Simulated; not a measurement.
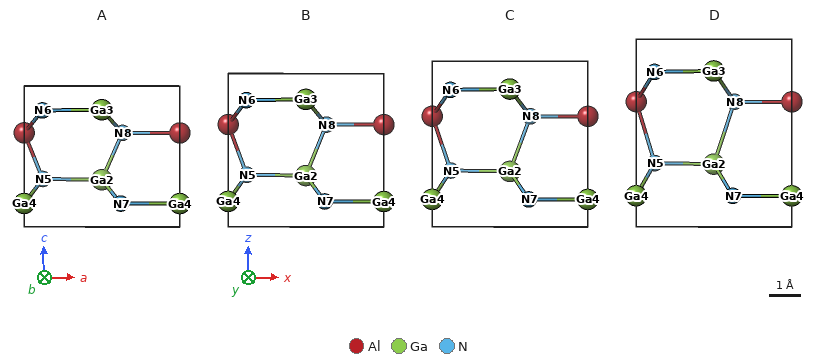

Frames of a one-coordinate scan of crystalline AlGa3N4 (Pm). x, y and z are the Cartesian axes of the input. The picture is a ball-and-stick view of the cell of the calculation, seen along the b axis.

Theory: DFT PBEsol, scalar-relativistic, plane waves, PAW. Set-up: plane-wave cutoff 420 eV; k-point mesh 6 × 8 × 6; occupations gaussian; smearing width 0.05 eV; no spin polarisation. Energies (free energies at the smearing named) are counted from the relaxed crystal.

> Which coordinate changes from frame to frame?

The cell is strained along z alone, with the atoms kept at their fractional coordinates. In the frames the strain is −0.15 (A), −0.075 (B), 0.00 (C), 0.1312 (D). Their energies are 480 meV/atom, 98 meV/atom, 0 meV/atom, 183 meV/atom.

Cost: 10 of the runs behind this (PBEsol single point; inputs of 8 atoms) took 26 to 49 s of wall time each (median 32 s), on 2 threads of Intel Xeon at 2.5 GHz (Skylake/Cascade Lake). The hosts were shared with other jobs. The program was a development build.
